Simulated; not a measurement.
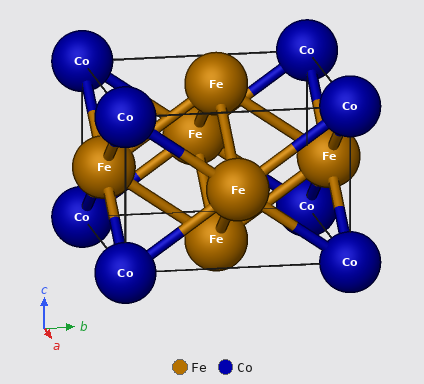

Ball-and-stick drawing of the structure, looking slightly off an axis. The edges of the conventional unit cell are marked. Cell: a = 4.03 Å, b = 4.03 Å, c = 2.84 Å, α = 90.00°, β = 90.00°, γ = 90.00°.

The structure comes from a structure listed in the Materials Project. Earlier steps of the study may have refined or changed the cell and positions. A calculation with the program used it as input.

Describe the arrangement of the atoms.

Chemical formula Fe$_{3}$Co. The atoms follow space group P4/mmm (No. 123); the Bravais lattice is primitive tetragonal. Atoms per cell: 4 (3 Fe, 1 Co). The neighbours of Co are eight Fe in a cubic arrangement at about 2.5 Å. Fe takes two kinds of site: 1c with eight Fe in a cubic arrangement at about 2.5 Å; 2e with four Fe and four Co in a cubic arrangement (about 2.5 Å to Fe, 2.5 Å to Co). Some metal-metal contacts may not be counted. The bonds build a three-dimensional framework.

Method used: unnamed code, DFT PBEsol, scalar-relativistic, plane waves, PAW. It ran with E_cut = 420 eV, k-mesh 10×10×14, Gaussian smearing of 0.1 eV, collinear spins.

Which atoms carry magnetic moments in this run, and how do they order?

The state reached is ferromagnetic. Sizes: Fe 2.4 to 2.6 μB and Co 1.8 μB; net moment 9.3 μB in the run's cell of 4 atoms.

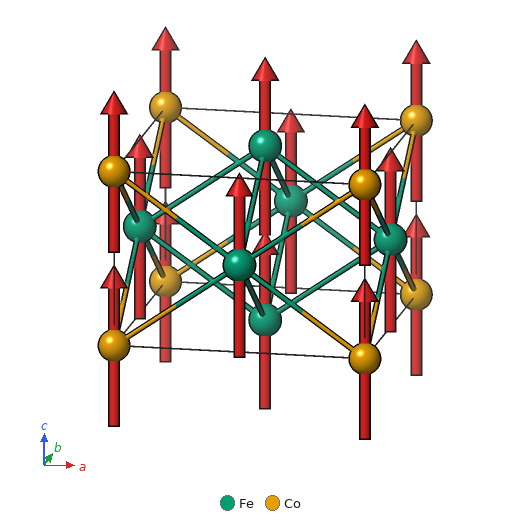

Site moments above 0.25 μB as arrows, small induced ones on non-metal atoms left out (red along the largest or up, blue against, purple across). The run's cell of 4 atoms is drawn.

Predict the gap.

No gap: in this calculation bands cross the Fermi level.

How are the electrons shared out in a Bader analysis?

Fe -0.01 to +0.10 e; Co -0.20 e.

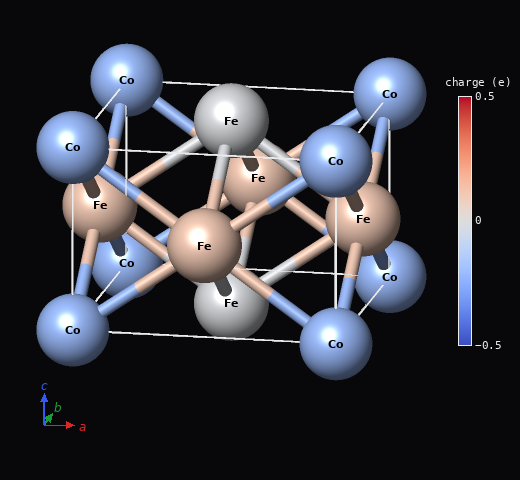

The atoms coloured by those charges. The run's cell of 4 atoms is drawn.

Is the structure in equilibrium?

No. All forces vanish to within 0.01 eV/Å. The pressure is -9.2 GPa, so the cell would contract.

The PBEsol single point behind this (4 atoms in its input) took 4.3 min of wall time on one thread of AMD EPYC (Zen 3), with a peak memory of 0.92 GiB. Command: `dft run input.yaml --threads 1 --pin off --max-ram 2560MiB --backend cpu --events-out ev --progress --plain --runs-dir out`. The host was shared, so the time is rough. The program was a development build.
